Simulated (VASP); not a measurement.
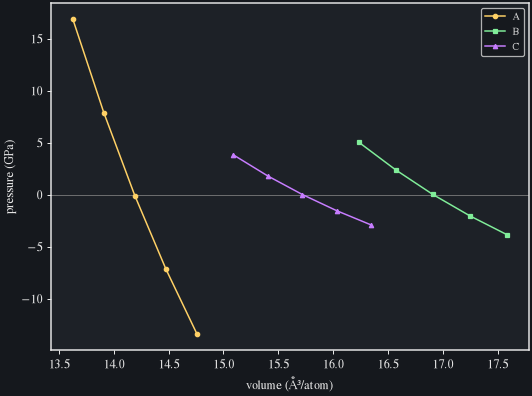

The picture above shows the pressure against volume, with one curve for each element, for Ag, Al and Ir (all in space group Fm-3m (No. 225)). The labels are replaced by letters.

Computed with VASP 6.6.1: plane-wave DFT, no spin polarisation; energies at scaled volumes of the given cell, shape and fractions fixed, counted from the fit's minimum, third-order Birch-Murnaghan fit. Level: PBE with D3(BJ).

k mesh 10×10×10; occupations Fermi–Dirac; smearing width 0.05 eV; potentials VASP PAW PBE potentials, recommended; wave cutoff 520 eV.

Which letter stands for which compound?

Answer. A: Ir; B: Ag; C: Al.

Timing: 18 timed runs behind this (PBE+D3(BJ) equation of state) needed 3.3 to 21 s of wall time each (median 4 s), on one MPI rank of Intel Xeon Platinum 8488C (Sapphire Rapids). The hosts were shared with other jobs, which can slow a run.
